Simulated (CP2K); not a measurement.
## Nb: 6 runs along one coordinate

System: Nb (1 atom in the cell).
Method: Kohn-Sham DFT of a periodic cell, PBEsol, GTH-PBE with UZH-TZVP basis, no spin polarisation (CP2K 2026.2).

The 6 runs differ only in the geometry, by an even scaling of the cell at fixed fractional positions. The structure derives from an entry of the Crystallography Open Database.

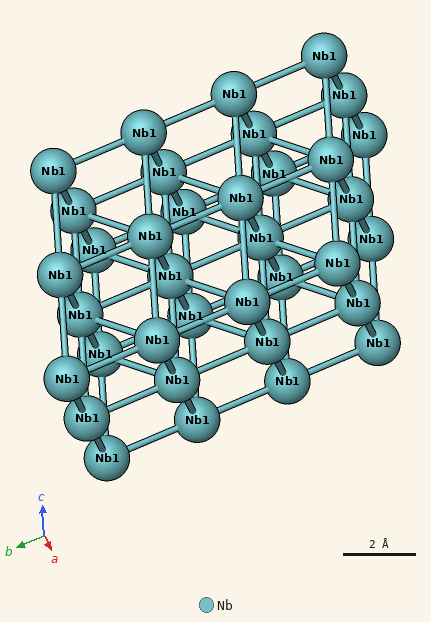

Figure 1. The structure of run 4 (ball-and-stick view of the cell of the calculation, repeated 2 × 3 × 2, seen at an oblique angle; atoms are numbered from 1 in the order of the input).

**Input of run 4**
```
&GLOBAL
  PROJECT nb_eos
  RUN_TYPE ENERGY_FORCE
  PRINT_LEVEL LOW
&END GLOBAL
&FORCE_EVAL
  METHOD QS
  STRESS_TENSOR ANALYTICAL
  &DFT
    BASIS_SET_FILE_NAME BASIS_MOLOPT_UZH
    POTENTIAL_FILE_NAME POTENTIAL_UZH
    WFN_RESTART_FILE_NAME previous-RESTART.kp
    &MGRID
      CUTOFF 450
      REL_CUTOFF 60
      NGRIDS 4
    &END MGRID
    &QS
      METHOD GPW
      EPS_DEFAULT 1.0E-10
    &END QS
    &KPOINTS
      SCHEME MONKHORST-PACK 11 11 11
      GAMMA_CENTERED T
      SYMMETRY T
      SYMMETRY_BACKEND SPGLIB
    &END KPOINTS
    &SCF
      SCF_GUESS RESTART
      EPS_SCF 1.0E-6
      MAX_SCF 100
      ADDED_MOS 11
      CHOLESKY OFF
      EPS_EIGVAL 1.0E-7
      &DIAGONALIZATION ON
        ALGORITHM STANDARD
      &END DIAGONALIZATION
      &MIXING ON
        METHOD BROYDEN_MIXING
        ALPHA 0.4
        BETA 1.5
        NBUFFER 8
      &END MIXING
      &SMEAR ON
        METHOD FERMI_DIRAC
        ELECTRONIC_TEMPERATURE 580.23
      &END SMEAR
    &END SCF
    &XC
      &XC_FUNCTIONAL
        &GGA_X_PBE_SOL
        &END GGA_X_PBE_SOL
        &GGA_C_PBE_SOL
        &END GGA_C_PBE_SOL
      &END XC_FUNCTIONAL
    &END XC
    &PRINT
      &KPOINTS ON
      &END KPOINTS
      &MULLIKEN ON
      &END MULLIKEN
      &MO ON
        ENERGIES T
        OCCUPATION_NUMBERS T
        &EACH
          QS_SCF 0
        &END EACH
        ADD_LAST NUMERIC
      &END MO
    &END PRINT
  &END DFT
  &SUBSYS
    &CELL
      ABC 2.9011328945 2.9011328945 2.9011328944
      ALPHA_BETA_GAMMA 109.4712206349 109.4712206340 109.4712206330
      PERIODIC XYZ
    &END CELL
    &COORD
      SCALED
      Nb  0.0000000000 0.0000000000 0.0000000000
    &END COORD
    &KIND Nb
      BASIS_SET TZVP-MOLOPT-PBE-GTH-q13
      POTENTIAL GTH-PBE-q13
    &END KIND
    &PRINT
      &ATOMIC_COORDINATES ON
      &END ATOMIC_COORDINATES
      &CELL ON
      &END CELL
      &SYMMETRY ON
      &END SYMMETRY
    &END PRINT
  &END SUBSYS
  &PRINT
    &FORCES ON
    &END FORCES
    &STRESS_TENSOR ON
    &END STRESS_TENSOR
  &END PRINT
&END FORCE_EVAL
```

Command:
```bash
OMP_NUM_THREADS=2 cp2k.psmp -i nb_eos.inp -o nb_eos.out
```

Run 3 has the same physical settings and fractional positions; its lattice vectors (Å) are:
```
   2.862703    0.000000    0.000000
  -0.954234    2.698982    0.000000
  -0.954234   -1.349491    2.337387
```

**Results, with one run withheld**

| run | volume per atom (Å³) | free energy per atom, from the lowest run given (meV) | pressure (GPa) |
| --- | --- | --- | --- |
| 1 | 17.322 | 5.53 | 4.37 |
| 2 | 17.691 | 0.00 | 0.49 |
| 3 | 18.060 | ? | ? |
| 4 | 18.797 | 32.16 | −9.39 |
| 5 | 19.165 | 57.00 | −12.16 |
| 6 | 19.534 | 87.91 | −14.68 |

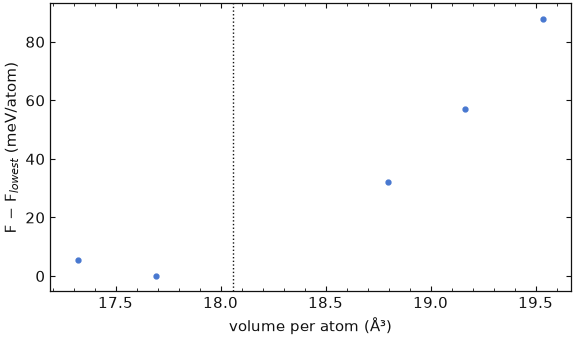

Figure 2. Free energy per atom of the runs given; the dotted line marks run 3.

Estimate the energy of run 3 from the others.

A cubic polynomial in V^(−2/3) (the Birch–Murnaghan form), fitted to the 5 runs given, misses them by at most 0.03 meV per atom. With x = V^(−2/3) − 0.14312 Å⁻², it reads F = 15.671 − 8122.6 x + 1.0589e+06 x² − 3.0316e+06 x³ (meV per atom). At run 3 it gives 3.06 meV per atom, and the run itself gives 3.05. The slope of the fit gives a pressure −dF/dV of −3.10 GPa there, and the run prints −3.09 GPa. The fit has its minimum at 17.739 Å³ per atom, where V d²F/dV² gives 178 GPa: the bulk modulus at this level, since symmetry fixes the shape and the positions.

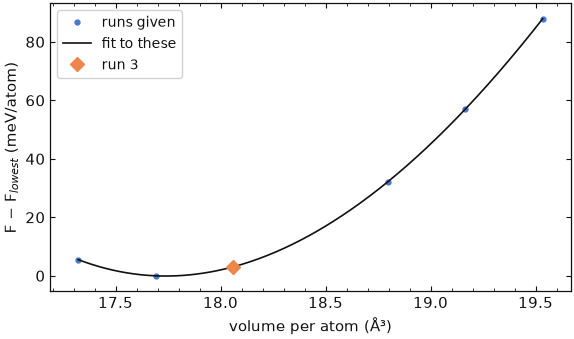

Figure 3. The fit and the withheld run.

**Some lines of the output (run 3)**
```
[...]
 CELL| Volume [angstrom^3]:                                            18.059548
 CELL_REF| Volume [angstrom^3]:                                        18.059548
                        Smear method:                                FERMI_DIRAC
  Step     Update method      Time    Convergence         Total energy    Change
  Fermi energy:                                                 0.52056785273503
  Total energy:                                               -56.55331292983799
  Total energy (extrapolated to T->0):                        -56.55302209995098
 MO| E(Fermi):            0.520568 a.u.         14.165372 eV
```

Timing: 6 timed runs behind this (PBEsol single point) took 47 to 52 s of wall time each (median 49 s), on 2 threads of Arm Neoverse V2. The hosts were shared, so the times are rough.
